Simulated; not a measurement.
# F2 on NbN (111), part 2 of 3

This session takes NbN and sets out to adsorb F2 from several starts and take the binding apart.

DFT PBE+D3(BJ), scalar-relativistic, plane waves, PAW. Earlier steps stand in the parts before.

### Step 3. F2, flat, over a bridge (Nb-Nb) site

File input.yaml:

```yaml
crystal:
  lattice:
    - [6.2011598397, 0.0, 0.0]
    - [-3.1005799199, 5.3703619541, 0.0]
    - [0.0, 0.0, 24.3290322587]
  atoms:
    - { symbol: Nb, position: [0.1666666667, 0.3333333333, 0.3288252452] }
    - { symbol: Nb, position: [0.1666666667, 0.8333333333, 0.3288252452] }
    - { symbol: Nb, position: [0.6666666667, 0.3333333333, 0.3288252452] }
    - { symbol: Nb, position: [0.6666666667, 0.8333333333, 0.3288252452] }
    - { symbol: "N", position: [0.3333333333, 0.1666666667, 0.3808538849] }
    - { symbol: "N", position: [0.3333333333, 0.6666666667, 0.3808538849] }
    - { symbol: "N", position: [0.8333333333, 0.1666666667, 0.3808538849] }
    - { symbol: "N", position: [0.8333333333, 0.6666666667, 0.3808538849] }
    - { symbol: Nb, position: [0.5, 0.5, 0.4328825246] }
    - { symbol: Nb, position: [0.5, 0.0, 0.4328825246] }
    - { symbol: Nb, position: [0.0, 0.5, 0.4328825246] }
    - { symbol: Nb, position: [0.0, 0.0, 0.4328825246] }
    - { symbol: "N", position: [0.6666666667, 0.3333333333, 0.4844798007] }
    - { symbol: "N", position: [0.6666666667, 0.8333333333, 0.4844798007] }
    - { symbol: "N", position: [0.1666666667, 0.3333333333, 0.4844798007] }
    - { symbol: "N", position: [0.1666666667, 0.8333333333, 0.4844798007] }
    - { symbol: Nb, position: [0.8333333333, 0.6666666667, 0.5424626768] }
    - { symbol: Nb, position: [0.8333333333, 0.1666666667, 0.5424626768] }
    - { symbol: Nb, position: [0.3333333333, 0.6666666667, 0.5424626768] }
    - { symbol: Nb, position: [0.3333333333, 0.1666666667, 0.5424626768] }
    - { symbol: "N", position: [0.0, 0.5, 0.5797837146] }
    - { symbol: "N", position: [0.0, 0.0, 0.5797837146] }
    - { symbol: "N", position: [0.5, 0.5, 0.5797837146] }
    - { symbol: "N", position: [0.5, 0.0, 0.5797837146] }
    - { symbol: F, position: [0.027537493, 0.8617840491, 0.6784312881] }
    - { symbol: F, position: [0.0833333333, 0.6666666667, 0.6784312881] }
basis:
  ecutwfc: 420
kpoints:
  mp_grid: { grid: [4, 4, 1] }
hamiltonian:
  xc: pbe
  dispersion: d3bj
scf:
  occupations: { method: gaussian, width: 0.1 }
output:
  forces: true
  eigenvalues: true
  write_density: true
  write_potential: true
  elf: true
  volumetric_format: npy
relax:
  adjacent_minimum: "off"
  f_tol: 0.04
  max_steps: 100
  constraints: [{ sites: [0, 1, 2, 3, 4, 5, 6, 7, 8, 9, 10, 11] }]
efield:
  axis: 3
  dipole_correction: true
  ramp_width: 0.04
```

On the command line:

```
$ dft run input.yaml --threads 4 --pin off --max-ram 10240MiB --backend cpu --events-out ev --progress --plain --runs-dir out
```

Log:

```text
Warning: RAYON_NUM_THREADS=4 ignored (pool sized by the plan → 4); use --threads N
Engine: dft, x86_64-unknown-linux-gnu
Pseudopotentials: kind: paw
Pseudopotential: Nb, paw, valence charge 13, recommended cutoff 420 eV (normal), Nb.paw
Pseudopotential: N, paw, valence charge 5, recommended cutoff 420 eV (normal), N.paw
Pseudopotential: F, paw, valence charge 7, recommended cutoff 420 eV (normal), F.paw
Functional definition: PBE
  parameter kappa = 0.804
  parameter beta = 0.06672455060314922
  exchange = pbe_x(kappa = kappa, mu = beta*pi^2/3)
  correlation = pbe_c(beta = beta)
Crystal: 26 atoms, lattice volume = 810.217 Å³
Basis set: ecut = 420 eV, 15819 PW (Γ), exchange–correlation on 90×90×360 points (8 copies of the dense FFT grid, shifted against one another)
Bands: 141, of which v1, the nominal top of the filled ones, is band 115 counted from 1 (114 counted from 0)
Symmetry: 1 space group operations
Space group: P1 (ITA 1), of the structure as read, at distance tolerance 9.3e-5 Å
k-points: 10 of 16 (time reversal used)
Non-local potential: Nb, projectors of the file, l = 0: 3, l = 1: 2, l = 2: 2, l = 3: 1
Non-local potential: N, projectors of the file, l = 0: 2, l = 1: 2, l = 2: 1
Non-local potential: F, projectors of the file, l = 0: 2, l = 1: 2, l = 2: 1
PAW form: soft (Blöchl's): semilocal exchange-correlation on the pseudo side does not see the compensation charge
PAW one-centre angular grid: Nb, 590 points (default); XC on 64 Gauss nodes
PAW one-centre angular grid: N, 110 points (default); XC on 64 Gauss nodes
PAW one-centre angular grid: F, 110 points (default); XC on 64 Gauss nodes
Initial density: superposition of atomic densities (neutral atoms: chi_scale 0, normalization atom), corrected by the library's trained network
Initial wavefunctions: pseudopotential atomic-orbital guess
Functional: x = pbe(κ = 0.804, μ = 0.2195149727645171), c = pbe(β = 0.06672455060314922)
SCF iter   1: F=—  HF=-60868.593024 eV  |F-HF|=—  |Δ(HF+E_count)|=         —  Δρ=7.32e-3  dr2=5.82e0  ethr=1.77e-3  p=-0.327 e·Å  D=-7.31e-2 V/Å  ΔV_dip=1.78 eV  dr2_dipole=1.93e0  V_vac-E_F(+/−)=6.62/4.84 eV  ⟨swp⟩=8.2  Hψ=7351  notcnv=0
efield: sawtooth ramp at fractional position 0.9836 (placed from the atoms, in the widest stretch of the axis that holds none; the zero of the levels goes with the place), width 0.0400; the density the first Hamiltonian is built on has a dipole p = -0.327 e·Å; the dipole correction subtracts the counter field D = -7.31e-2 V/Å, which shifts the + side's vacuum level by +1.78 eV against the − side's; the planar-averaged density in the ramp window peaks in size at 6.2e-5 e/Å³
preconditioner: auto → LDOS  [metal: Δε(μ)=0.002 eV  Ē_g=8.019 eV  σ=0.100 eV  W_gap=0.01  n_scr=148 (ndim 8)  ℏωp=15.0 eV  f_vac=0.578  D(μ)=23.77/eV (n_scr^D=160)  β→1.0]
SCF iter   2: F=—  HF=-60868.433256 eV  |F-HF|=—  |Δ(HF+E_count)|=   1.60e-1  Δρ=1.19e-2  dr2=1.98e0  ethr=1.77e-3  p=-0.212 e·Å  D=-4.73e-2 V/Å  ΔV_dip=1.15 eV  dr2_dipole=6.68e-2  V_vac-E_F(+/−)=6.01/4.86 eV  ⟨swp⟩=1.9  Hψ=1715  notcnv=0  defer=2
SCF iter   3: F=—  HF=-60868.353908 eV  |F-HF|=—  |Δ(HF+E_count)|=   7.93e-2  Δρ=2.58e-3  dr2=5.00e-1  ethr=8.63e-4  p=-0.237 e·Å  D=-5.30e-2 V/Å  ΔV_dip=1.29 eV  dr2_dipole=1.74e-1  V_vac-E_F(+/−)=6.13/4.84 eV  ⟨swp⟩=1.4  Hψ=1248  notcnv=0  defer=58
SCF iter   4: F=—  HF=-60868.394619 eV  |F-HF|=—  |Δ(HF+E_count)|=   4.07e-2  Δρ=1.30e-3  dr2=1.08e-1  ethr=2.18e-4  p=-0.212 e·Å  D=-4.74e-2 V/Å  ΔV_dip=1.15 eV  dr2_dipole=2.32e-2  V_vac-E_F(+/−)=5.98/4.83 eV  ⟨swp⟩=1.2  Hψ=1632  notcnv=0  defer=21
SCF iter   5: F=—  HF=-60868.391912 eV  |F-HF|=—  |Δ(HF+E_count)|=   2.71e-3  Δρ=1.34e-3  dr2=2.50e-2  ethr=4.71e-5  p=-0.209 e·Å  D=-4.66e-2 V/Å  ΔV_dip=1.13 eV  dr2_dipole=1.27e-3  V_vac-E_F(+/−)=5.95/4.82 eV  ⟨swp⟩=1.8  Hψ=1291  notcnv=0  defer=21
SCF iter   6: F=—  HF=-60868.391765 eV  |F-HF|=—  |Δ(HF+E_count)|=   1.47e-4  Δρ=5.99e-4  dr2=4.27e-3  ethr=1.08e-5  p=-0.213 e·Å  D=-4.77e-2 V/Å  ΔV_dip=1.16 eV  dr2_dipole=1.02e-3  V_vac-E_F(+/−)=5.97/4.82 eV  ⟨swp⟩=2.0  Hψ=1310  notcnv=0  defer=21
SCF iter   7: F=—  HF=-60868.391557 eV  |F-HF|=—  |Δ(HF+E_count)|=   2.08e-4  Δρ=2.12e-4  dr2=6.78e-4  ethr=1.86e-6  p=-0.217 e·Å  D=-4.85e-2 V/Å  ΔV_dip=1.18 eV  dr2_dipole=1.94e-4  V_vac-E_F(+/−)=5.99/4.81 eV  ⟨swp⟩=1.9  Hψ=1441  notcnv=0  defer=26
SCF iter   8: F=—  HF=-60868.391572 eV  |F-HF|=—  |Δ(HF+E_count)|=   1.48e-5  Δρ=9.48e-5  dr2=1.53e-4  ethr=2.95e-7  p=-0.219 e·Å  D=-4.90e-2 V/Å  ΔV_dip=1.19 eV  dr2_dipole=3.42e-5  V_vac-E_F(+/−)=6.00/4.81 eV  ⟨swp⟩=2.2  Hψ=2022  notcnv=0  defer=35
SCF iter   9: F=-60868.391536 eV  HF=-60868.391561 eV  |F-HF|=2.45e-5  |Δ(HF+E_count)|=   1.11e-5  Δρ=2.82e-5  dr2=1.95e-5  ethr=1.74e-8  p=-0.219 e·Å  D=-4.90e-2 V/Å  ΔV_dip=1.19 eV  dr2_dipole=6.61e-6  V_vac-E_F(+/−)=6.00/4.81 eV  ⟨swp⟩=21.8  Hψ=16249  notcnv=0
SCF 1 converged in 9 iterations: F = -60868.391536 eV  dr2 = 1.95e-5
relax step   1: F+E_penalty+E_count = -60868.39153629 eV  Δ(F+E_penalty+E_count) = +0.000e0 eV  max|allowed force component| = 6.162e-1 eV/Å  Δτ_max = 0.0000 Å  (9 SCF iters, dr2 threshold 4.00e-5 eV, accepted)
[... from here on, the SCF cycles and remarks between the steps are left out, and one step in 5 is shown ...]
relax step   2: F+E_penalty+E_count = -60868.48708877 eV  Δ(F+E_penalty+E_count) = -9.555e-2 eV  max|allowed force component| = 3.076e-1 eV/Å  Δτ_max = 0.2000 Å  (16 SCF iters, dr2 threshold 2.37e-5 eV, accepted)
relax step   5: F+E_penalty+E_count = -60868.55483124 eV  Δ(F+E_penalty+E_count) = -1.818e-2 eV  max|allowed force component| = 1.561e-1 eV/Å  Δτ_max = 0.2000 Å  (8 SCF iters, dr2 threshold 3.87e-6 eV, accepted)
relax step  10: F+E_penalty+E_count = -60868.82042889 eV  Δ(F+E_penalty+E_count) = -1.308e-1 eV  max|allowed force component| = 5.054e-1 eV/Å  Δτ_max = 0.1952 Å  (6 SCF iters, dr2 threshold 1.00e-4 eV, accepted)
relax step  15: F+E_penalty+E_count = -60868.90790849 eV  Δ(F+E_penalty+E_count) = -4.972e-3 eV  max|allowed force component| = 1.011e-1 eV/Å  Δτ_max = 0.1580 Å  (8 SCF iters, accepted)
relax step  20: F+E_penalty+E_count = -60868.93496194 eV  Δ(F+E_penalty+E_count) = -9.697e-3 eV  max|allowed force component| = 1.545e-1 eV/Å  Δτ_max = 0.1911 Å  (7 SCF iters, dr2 threshold 6.42e-6 eV, accepted)
relax step  25: F+E_penalty+E_count = -60869.22999870 eV  Δ(F+E_penalty+E_count) = -1.026e-1 eV  max|allowed force component| = 1.079e0 eV/Å  Δτ_max = 0.1963 Å  (8 SCF iters, dr2 threshold 1.00e-4 eV, accepted)
relax step  30: F+E_penalty+E_count = -60871.19147715 eV  Δ(F+E_penalty+E_count) = -5.387e-1 eV  max|allowed force component| = 1.609e0 eV/Å  Δτ_max = 0.1946 Å  (16 SCF iters, dr2 threshold 1.00e-4 eV, accepted)
relax step  35: F+E_penalty+E_count = -60875.12150380 eV  Δ(F+E_penalty+E_count) = -1.118e0 eV  max|allowed force component| = 3.118e0 eV/Å  Δτ_max = 0.1947 Å  (6 SCF iters, dr2 threshold 1.00e-4 eV, accepted)
relax step  40: F+E_penalty+E_count = -60876.13829501 eV  Δ(F+E_penalty+E_count) = -3.126e-2 eV  max|allowed force component| = 2.194e-1 eV/Å  Δτ_max = 0.2000 Å  (7 SCF iters, dr2 threshold 7.45e-6 eV, accepted)
relax step  45: F+E_penalty+E_count = -60876.18063793 eV  Δ(F+E_penalty+E_count) = +6.782e-3 eV  max|allowed force component| = 2.949e-1 eV/Å  Δτ_max = 0.1026 Å  (5 SCF iters, dr2 threshold 2.43e-5 eV, rejected (line search))
relax step  48: F+E_penalty+E_count = -60876.19515299 eV  Δ(F+E_penalty+E_count) = -7.098e-4 eV  max|allowed force component| = 3.560e-2 eV/Å  Δτ_max = 0.0138 Å  (8 SCF iters, accepted)
WARN: The output density's exchange-correlation potential varies sharply where the density is thin. Do not read a vacuum level from v_tot or v_xc, or from such a field of the output density. On a cell that repeats whose density bears no net charge and no dipole along the vacuum's axis use v_es (v_loc + v_h of the components); under efield.dipole_correction with no amplitude use v_es + v_field, which holds any external_charges[].barrier, or the levels of the report's work_function block, which leave it out; under a non-zero efield.amplitude the vacuum is tilted and has no level; on a cell that repeats and bears such a dipole with no correction it is tilted too, and efield.dipole_correction with no amplitude gives each side of its ramp a level where efield: is served; in a cell that repeats whose density bears a net charge (total_charge, or a fill off its count) it is curved and has none; of a slab under crystal.periodic whose density bears no net charge use v_es, which has a level on each side, short of where the two are joined; of another it falls or rises all the way out and has none; of a slab beside external_charges read slab_vacuum_level instead, which it has where they leave it neutral. The grid or the basis barely resolves most such structure, and the values can differ between equally converged runs; as a rule a tighter scf.convergence.dr2_threshold does not remove it. Where the density itself ripples (under the LDA too) a higher basis.ecutwfc lessens it. The files hold the spikes' plane waves up to the density's cutoff. Files: v_tot_of_output_density and the like, and their columns of v_z.tsv (output.write_potential); v_xc_of_output_density and the like, and their columns of v_comp_z.tsv (output.write_potential_components). Measured: with its Gaussian average of σ = 0.25 Å subtracted twice, the exchange-correlation potential is over 0.1 eV at 523 of the grid points where the equally averaged density (valence and model cores) is under 1e-3 e/Å³, and 0.946 eV at the most among them, at an averaged density of 9.5e-4 e/Å³. The input density's (outcome.potential() and, of a run that writes arrays, v_tot and v_xc) is over 0.1 eV, so measured, at 566 points of its own thin density, 0.948 eV at the most. See output.write_potential in the manual, Limitations
SCF converged after 8 iterations
Free energy (F): -60876.195153 eV
Harris-Foulkes:  -60876.195153 eV  (|F-HF|=5.68e-8)
Internal energy: -60876.132532 eV  (E = F + TS)
E sigma→0 (E₀):  -60876.163843 eV
Entropy (-TS):   -0.062621 eV (-2.408 meV/atom)
Fermi energy:    2.700950 eV
Dipole field:    D = -0.068033 V/Å  (p = -0.304620 e·Å, saw-weighted, corrected)
Work function:   Φ+ = 6.4994 eV   Φ− = 4.8442 eV
Levels:          The Fermi level and band energies are counted from a zero that moves with the ramp; work functions are not
--- Per-component energies (eV) ---
  E_band       = -3956.263693
  E_kinetic    = 6703.660413
  E_local      = -244095.651502  (includes V_loc(G=0)·N_el)
  E_nonlocal   = 2107.453377
  E_hartree    = 118326.240905
  E_xc         = -2985.271559
  E_vxc        = -3674.023736  (∫ρ·V_xc dr)
  E_paw        = -38796.940891  (= ΣΔE_a)
  E_vpaw       = -1635.796876  (= ΣTr[D̂ρ^β])
  E_aug_tail   = 0.005326  (compensation charges beyond the density's cutoff)
  E_efield     = 0.010362  (sawtooth field / dipole correction)
  E_vefield    = -14.364887  (∫n·V_field dr)
  E_ewald      = 97872.697930
  E_disp       = -8.336894  (pairwise vdW)
  E_smearing   = -0.062621  (= −TS)
  E_closure    = -0.000000  (closes the sum)
  Σ components = -60876.195153   (vs F -60876.195153, Δ=0.00e0)
--- Forces (eV/Å), atoms counted from 1 ---
  atom   1  Nb     0.01812627     0.18618230     1.11034954
  atom   2  Nb     0.13040964    -0.03831811     1.18667764
  atom   3  Nb     0.18259544     0.15381562     0.99590639
  atom   4  Nb     0.11632640     0.10435658     1.43193789
  atom   5  N     -0.12084294    -0.11032630    -0.80686830
  atom   6  N      0.14006233     0.08222239    -1.27009276
  atom   7  N      0.02207946    -0.19054474    -1.19854072
  atom   8  N     -0.09404630     0.10069509    -1.20974987
  atom   9  Nb    -0.13527054     0.15825466     0.58913761
  atom  10  Nb     0.06172864    -0.18674516     0.47959093
  atom  11  Nb    -0.09375291    -0.16952526    -1.52775007
  atom  12  Nb    -0.22388668    -0.08575381     0.28056168
  atom  13  N      0.00048983     0.00036896     0.01760176
  atom  14  N      0.00813551    -0.00445236    -0.01571221
  atom  15  N     -0.00573070     0.01639941    -0.01267227
  atom  16  N      0.00560171    -0.01155876    -0.00724262
  atom  17  Nb    -0.02440414     0.02503733     0.01382482
  atom  18  Nb     0.03560387    -0.02971378    -0.01617109
  atom  19  Nb     0.00211148    -0.00684004    -0.02846837
  atom  20  Nb    -0.01279609    -0.00291851     0.03543170
  atom  21  N      0.00624755     0.01275858     0.00168955
  atom  22  N     -0.01888723    -0.00618826    -0.01242359
  atom  23  N      0.00187453     0.02404334    -0.02165865
  atom  24  N      0.00489297    -0.02143883    -0.02016276
  atom  25  F     -0.01020533    -0.00829212     0.00411687
  atom  26  F      0.00358952     0.00845272     0.00072690
  max |Σ_I F_I| component: 5.23e-5 eV/Å
--- Band table (eV; the first three rows and the last of 10) ---
[... 4 lines left out ...]
--- Relaxed structure (48 steps of the walk, 45 accepted, 0 SCFs on fresh bases) ---
  F+E_penalty+E_count = -60876.19515299 eV   max|allowed force component| = 3.560e-2 eV/Å
  atoms:
    - { symbol: Nb, position: [0.16666666670000002, 0.3333333332999999, 0.32882524519999995] }
    - { symbol: Nb, position: [0.16666666669999994, 0.8333333332999999, 0.32882524519999995] }
    - { symbol: Nb, position: [0.6666666667000001, 0.3333333332999999, 0.32882524519999995] }
    - { symbol: Nb, position: [0.6666666666999999, 0.8333333332999999, 0.32882524519999995] }
    - { symbol: N, position: [0.3333333332999999, 0.16666666669999997, 0.38085388489999994] }
    - { symbol: N, position: [0.3333333332999999, 0.6666666666999999, 0.38085388489999994] }
    - { symbol: N, position: [0.8333333333000001, 0.16666666669999997, 0.38085388489999994] }
    - { symbol: N, position: [0.8333333333000001, 0.6666666666999999, 0.38085388489999994] }
    - { symbol: Nb, position: [0.5, 0.49999999999999994, 0.43288252459999993] }
    - { symbol: Nb, position: [0.5, 0.0, 0.43288252459999993] }
    - { symbol: Nb, position: [0.0, 0.49999999999999994, 0.43288252459999993] }
    - { symbol: Nb, position: [0.0, 0.0, 0.43288252459999993] }
    - { symbol: N, position: [0.6789806664693913, 0.33915835502956815, 0.48083839627389247] }
    - { symbol: N, position: [0.6817600382546567, 0.8419211195666303, 0.48446771992529253] }
    - { symbol: N, position: [0.15788914718190322, 0.3355744186373756, 0.48110467925791855] }
    - { symbol: N, position: [0.15782403195269973, 0.8240800769892007, 0.4815111487543171] }
    - { symbol: Nb, position: [0.843151558291664, 0.6801932885311989, 0.5442308480991258] }
    - { symbol: Nb, position: [0.8325285418228066, 0.16451677160703543, 0.5459763896563828] }
    - { symbol: Nb, position: [0.34691611049531934, 0.6776660950152655, 0.5348723954739613] }
    - { symbol: Nb, position: [0.3760367557025781, 0.20183367910174507, 0.6217358295490999] }
    - { symbol: N, position: [-0.0035392378190440277, 0.4980125465097858, 0.5776264128828696] }
    - { symbol: N, position: [0.009679207849112043, 0.004560448238923899, 0.5789648479759956] }
    - { symbol: N, position: [0.49820910135184, 0.504224522035974, 0.5813989098451399] }
    - { symbol: N, position: [0.4902299179548744, -0.001044349912373653, 0.579668427267715] }
    - { symbol: F, position: [0.1507186409601683, 1.1463271428950952, 0.6792612039817498] }
    - { symbol: F, position: [0.6240255164150906, 1.284456149146151, 0.6751430540994621] }
```

It took 14 min on 4 threads of AMD EPYC 9R45 (Zen 5), shared host; peak memory 2.8 GiB.

Relaxation path:

```
step  E - E(step 1) (eV/cell)  largest force component (eV/Å)
   1                   0.0000                          0.6162
   2                  -0.0956                          0.3076
   3                  -0.1311                          0.0934
   4                  -0.1451                          0.2047
   5                  -0.1633                          0.1561
   6                  -0.1676                          0.3514
   7                  -0.1911                          0.3888
   8                  -0.2211                          0.3834
   9                  -0.2981                          0.6640
  10                  -0.4289                          0.5054
  11                  -0.3486                          1.4920
  12                  -0.4939                          0.2298
  13                  -0.5012                          0.3192
  14                  -0.5114                          0.0768
  15                  -0.5164                          0.1011
  16                  -0.5197                          0.1131
  17                  -0.5235                          0.0684
  18                  -0.5283                          0.0860
  19                  -0.5337                          0.0830
  20                  -0.5434                          0.1545
  21                  -0.5615                          0.1368
  22                  -0.5918                          0.2073
  23                  -0.6433                          0.4009
  24                  -0.7359                          0.6465
  25                  -0.8385                          1.0792
  26                  -1.1687                          0.9264
  27                  -1.4012                          2.8873
  28                  -1.8111                          0.9968
  29                  -2.2613                          1.3444
  30                  -2.7999                          1.6089
  31                  -3.3093                          1.0286
  32                  -3.9311                          1.6393
  33                  -4.6987                          1.9068
  34                  -5.6119                          3.0170
  35                  -6.7300                          3.1176
  36                  -7.4433                          1.3786
  37                  -7.6228                          0.6725
  38                  -7.6856                          0.2344
  39                  -7.7155                          0.2477
  40                  -7.7468                          0.2194
  41                  -7.7621                          0.2906
  42                  -7.6290                          1.0716
  43                  -7.7910                          0.2201
  44                  -7.7959                          0.2060
  45                  -7.7891                          0.2949
  46                  -7.8023                          0.1202
  47                  -7.8029                          0.0630
  48                  -7.8036                          0.0356
```

Step 1 is the start. Steps 11, 42, 45 were tried and not accepted.

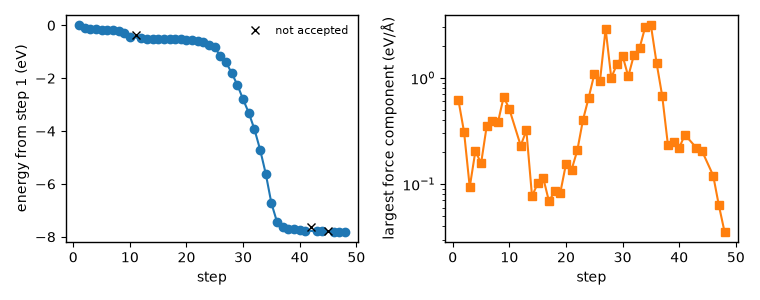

Energy and largest force along the relaxation.

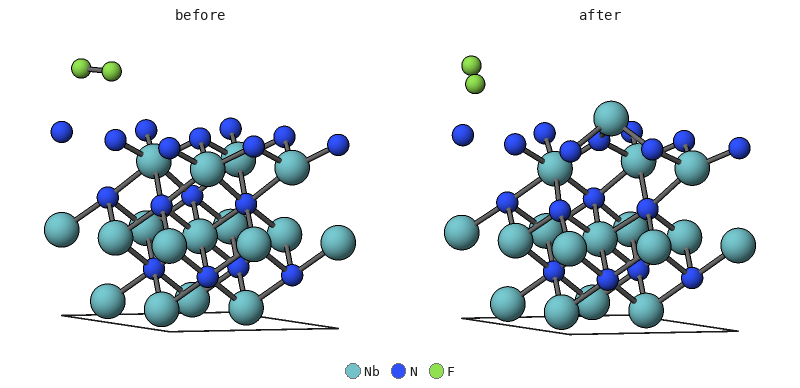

The structure before (left) and after (right) the relaxation, drawn at the same scale.

From the log: work function 6.50 eV (top face), 4.84 eV (bottom face); dipole along +c -0.305 e·Å per cell.

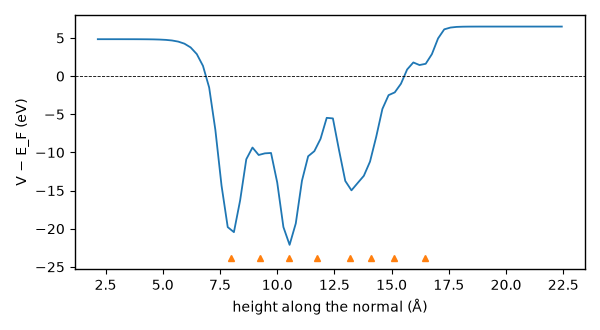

Plane-averaged electrostatic potential energy of an electron across the slab, counted from the Fermi level; triangles mark the atomic planes. The flat parts are the vacuum levels.

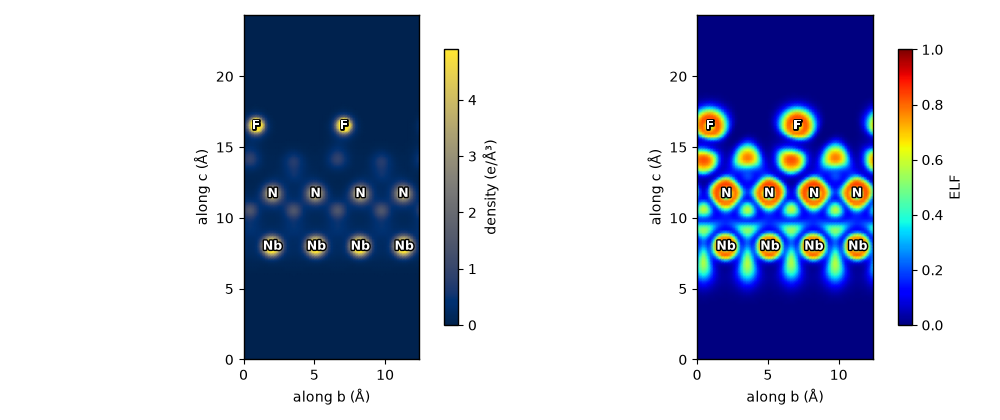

Density (left) and ELF (right) in a lattice plane of the grid's cell (edges 6.20 and 24.33 Å, at 0.151 of the third edge), which holds Nb and N and F. Only atoms in the plane are labelled; the density scale stops at 4.89 e/Å³. Both are smooth fields of the valence electrons: close to the nuclei they are not physical.

Maxima of ELF outside the ion cores: 0.86 in the shell around N, 0.7 Å from N; 0.86 beside N, off the lines to its neighbours, 0.7 Å from N; 0.84 beside F, off the lines to its neighbours, 0.6 Å from F.

[end of part 2 of 3]
